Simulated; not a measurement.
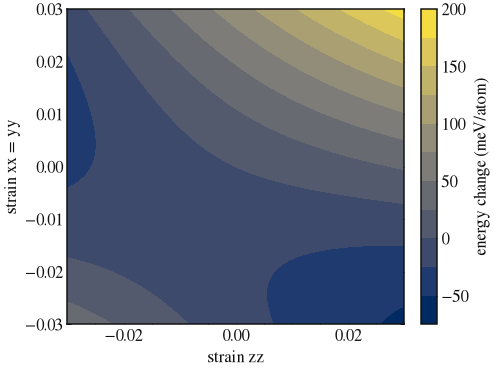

The picture above shows the map of the energy change over strain zz and strain xx = yy.

Calculation: biaxial strain in the xy plane and strain along z of a crystal, fractional coordinates fixed, by plane-wave density functional theory with PAW datasets, free energies less that of the undisturbed cell, pressure positive in compression. Level: r2SCAN, no spin polarisation.

**For which of these solids was it computed?**
A. Ge, I4_1/amd (No. 141), 18.5 Å³/atom
B. Ag, Im-3m (No. 229), 18.2 Å³/atom
C. W, Fm-3m (No. 225), 16.7 Å³/atom

C, W: energy change from −55 meV/atom to 187 meV/atom. The others give: Ge, energy change from −1.17 meV/atom to 47.77 meV/atom; Ag, energy change from −10.10 meV/atom to 68.82 meV/atom.

For Ag, limits of the calculation: reference crystal is not relaxed.

For Ge, limits of the calculation: reference crystal is not relaxed.

For W, limits of the calculation: reference crystal is not relaxed.

Timing: 73 of the runs behind this (r2SCAN single point) needed 3 to 31 s of wall time each (median 8.1 s), on one thread of various AMD EPYC and Intel Xeon processors. The hosts were shared, so the times are rough. The program was a development build.
